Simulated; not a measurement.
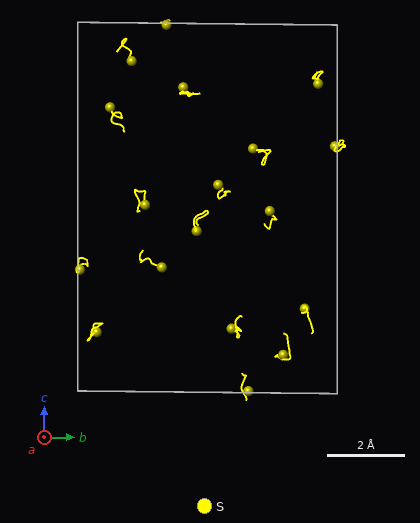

A Born-Oppenheimer molecular dynamics run of an 18-atom cell of S (set up in R-3), 180 fs long. Lines trace each atom's path, in the colour of its element; spheres stand at the starting positions. Seen along the a axis in the simulation cell.

Method: DFT PBE+D3(BJ), scalar-relativistic, plane waves, PAW. Set-up: plane-wave cutoff 420 eV; k-point mesh 2 × 2 × 2; Fermi-Dirac smearing 0.155 eV; volume 1.06 times that of the reference cell; Langevin thermostat and barostat (NPT); set temperature 1800 K; time step 6 fs; friction 0.02 per fs; target pressure 0 GPa.

Q: How do the atoms move?

A: Root-mean-square distances from the starting positions over the second half, with the common drift of all atoms taken out: S 0.43 Å. The heavy atoms stay within a fraction of a molecule's size of their starting places; so short a run doesn't tell a liquid from a solid. The conserved quantity stays between −2.5 and 2 meV per atom of its start. A straight-line fit has a slope that amounts to −1.9 meV per atom over 180 fs (1.0 % of the mean kinetic energy), and the ripple about it is 3.6 % of the kinetic energy's fluctuation. With a drift under 2 % and a ripple under 7 %, the integration is accurate. The time step of 6 fs is long for the fastest vibrations here (lightest element sulfur).

The run took roughly 10 core-minutes on a shared host.
